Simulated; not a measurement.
Al2O3

```cif
data_structure
_symmetry_space_group_name_H-M 'P 1'
_symmetry_Int_Tables_number 1
_cell_length_a 8.5718
_cell_length_b 5.6883
_cell_length_c 5.0748
_cell_angle_alpha 90.000
_cell_angle_beta 117.197
_cell_angle_gamma 90.000
_cell_volume 220.09
loop_
_atom_site_label
_atom_site_type_symbol
_atom_site_fract_x
_atom_site_fract_y
_atom_site_fract_z
_atom_site_occupancy
Al1 Al 0.33100 0.59246 0.91181 1
Al2 Al 0.83100 0.09246 0.91181 1
Al3 Al 0.16900 0.90754 0.08819 1
Al4 Al 0.66900 0.40754 0.08819 1
Al5 Al 0.33100 0.40754 0.41181 1
Al6 Al 0.83100 0.90754 0.41181 1
Al7 Al 0.16900 0.09246 0.58819 1
Al8 Al 0.66900 0.59246 0.58819 1
O1 O 0.30072 0.89967 0.87610 1
O2 O 0.80072 0.39967 0.87610 1
O3 O 0.00000 0.05105 0.75000 1
O4 O 0.50000 0.55105 0.75000 1
O5 O 0.19928 0.39967 0.62390 1
O6 O 0.69928 0.89967 0.62390 1
O7 O 0.19928 0.60033 0.12390 1
O8 O 0.69928 0.10033 0.12390 1
O9 O 0.00000 0.94895 0.25000 1
O10 O 0.50000 0.44895 0.25000 1
O11 O 0.30072 0.10033 0.37610 1
O12 O 0.80072 0.60033 0.37610 1
```

Space group C2/c; a cell that goes back to a database of computed crystals (as listed there, or changed since), not necessarily the ambient phase.

All numbers below come from Kohn-Sham DFT of a periodic cell, RPBE with D3(BJ), built-in PAW.

Predict the valence pseudo-density and electron localisation function between the atoms.

Answer. Al–O (1.88 Å): the density is about 0.63 e/Å³ at the midpoint; the ELF peaks at about 0.85 in the valence shell of O, 0.7 Å from its nucleus, and is about 0.80 at the midpoint.
Al–O (1.98 Å): ρ at the midpoint is about 0.49 e/Å³; the ELF peaks at about 0.85 in the valence shell of O, 0.6 Å from its nucleus, and is about 0.75 at the midpoint.

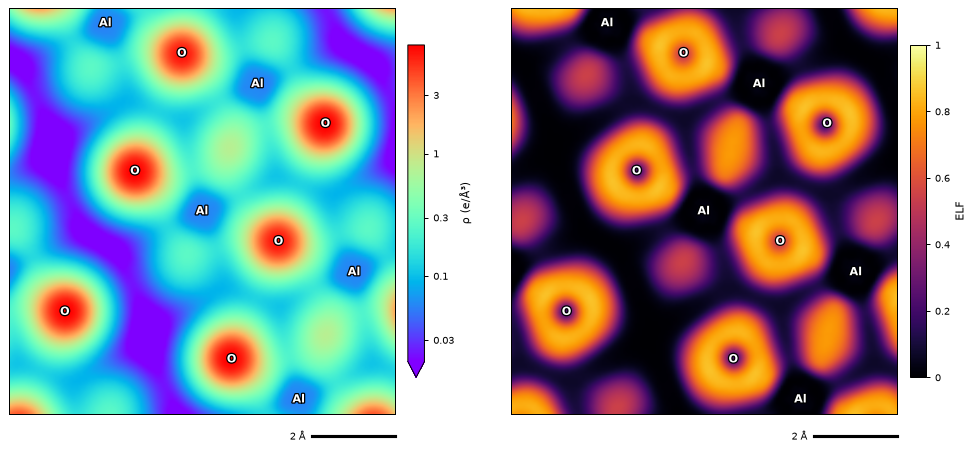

Computed valence pseudo-density and electron localisation function on the (010) plane of the conventional cell, in this order. Atoms just off the plane (O, 0.8 Å away) can leave unmarked features too.

In a PAW calculation such maps are meaningful between the atoms, not at the nuclei.

Cost: the RPBE+D3(BJ) cell relaxation behind this (10 atoms in its input) took 55 s on 4 threads of Arm Neoverse V2, with a peak memory of 0.56 GiB. The command was `dft run input.yaml --threads 4 --pin off --max-ram 11264MiB --backend cpu --events-out ev --progress --plain --runs-dir out`. The host was shared with other jobs. The program was a development build.
